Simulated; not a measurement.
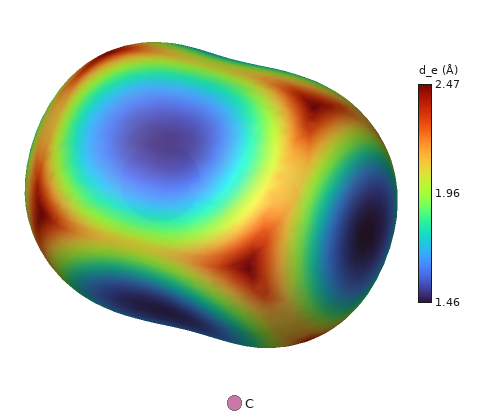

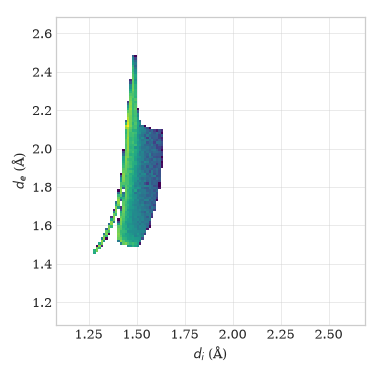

Hirshfeld surface computed for one C$_{2}$ unit (covalently bonded non-metal atoms) in SrC2 (I4/mmm, No. 139), coloured by d_e. The second picture is its fingerprint plot, coloured by area on a logarithmic scale (dark little, yellow much).

The surface is where the fragment's share of the procrystal density (the sum of the densities of spherically averaged neutral Hartree-Fock atoms) equals one half. d_i and d_e are the distances from the surface to the nearest nucleus inside and outside. From Rb on the atoms have core potentials, so only their outer electrons count.

Source of the atomic positions: coordinates from a relaxation with DFT, PBEsol, plane waves, PAW.

```cif
data_structure
_symmetry_space_group_name_H-M 'I4/mmm'
_symmetry_Int_Tables_number 139
_cell_length_a 4.0500
_cell_length_b 4.0500
_cell_length_c 6.7445
_cell_angle_alpha 90.000
_cell_angle_beta 90.000
_cell_angle_gamma 90.000
_cell_volume 110.63
loop_
_atom_site_label
_atom_site_type_symbol
_atom_site_symmetry_multiplicity
_atom_site_Wyckoff_symbol
_atom_site_fract_x
_atom_site_fract_y
_atom_site_fract_z
_atom_site_occupancy
Sr1 Sr 2 a 0.00000 0.00000 0.00000 1
C1 C 4 e 0.00000 0.00000 0.40659 1
```

What is the shortest distance from the fragment to an atom outside it?

C–Sr, 2.74 Å.

How is the surface shared among contacts (nearest atom inside ··· nearest atom outside)?

C···Sr 95 %, C···C 5.1 %. The surface faces 6 neighbours with more than 2 % of its area each: 6 Sr.

Give the size and shape of the surface.

It encloses about 21.0 Å³, has an area of about 38 Å² and a globularity of 0.97 (1 for a sphere).

Where does the fingerprint reach closest to the origin?

The smallest d_i + d_e is about 2.7 Å, which belongs to the shortest contact, C···Sr at 2.74 Å; d_e runs from 1.46 to 2.47 Å.

The PBEsol relaxation behind this (3 atoms in its input) took 18 s on 2 threads of Arm Neoverse N1, with a peak memory of 0.39 GiB. Command: `dft run input.yaml --threads 2 --pin off --max-ram 2211MiB --backend cpu --events-out ev --progress --plain --runs-dir out`. The host was shared, so the time is rough. The program was a development build.
